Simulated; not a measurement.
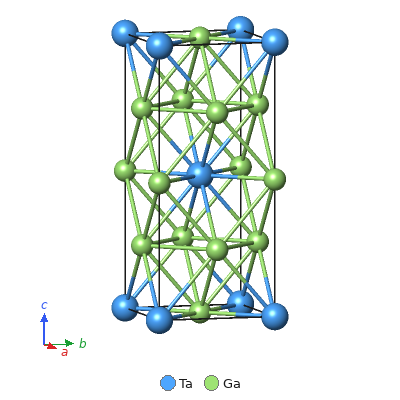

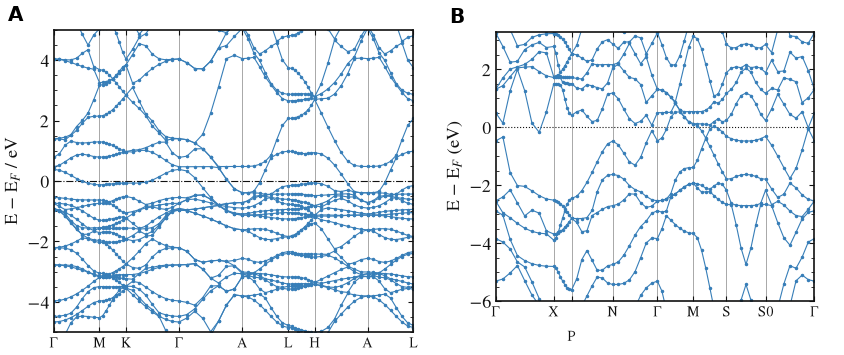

The first picture shows a structure, the second two computed band structures of different materials (energies from the Fermi level, put mid-gap where there is a gap). The structure was calculated with DFT, PBE, PAW with the program's default frozen-core files, scalar-relativistic, no spin polarisation.

Which plot belongs to the structure shown?

B. The structure is TaGa3, space group I4/mmm (No. 139), 4 atoms in the cell, and the calculation gives a metal. The other plot: A is ZrCo3B2, space group P6/mmm (No. 191), 6 atoms in the cell (PBE, metal).

Cost: of two timed runs behind this (inputs of 4 to 6 atoms), the shorter took 50 s of wall time and the longer 1.9 min, on 1 to 2 threads (processor not recorded). The program was a development build.
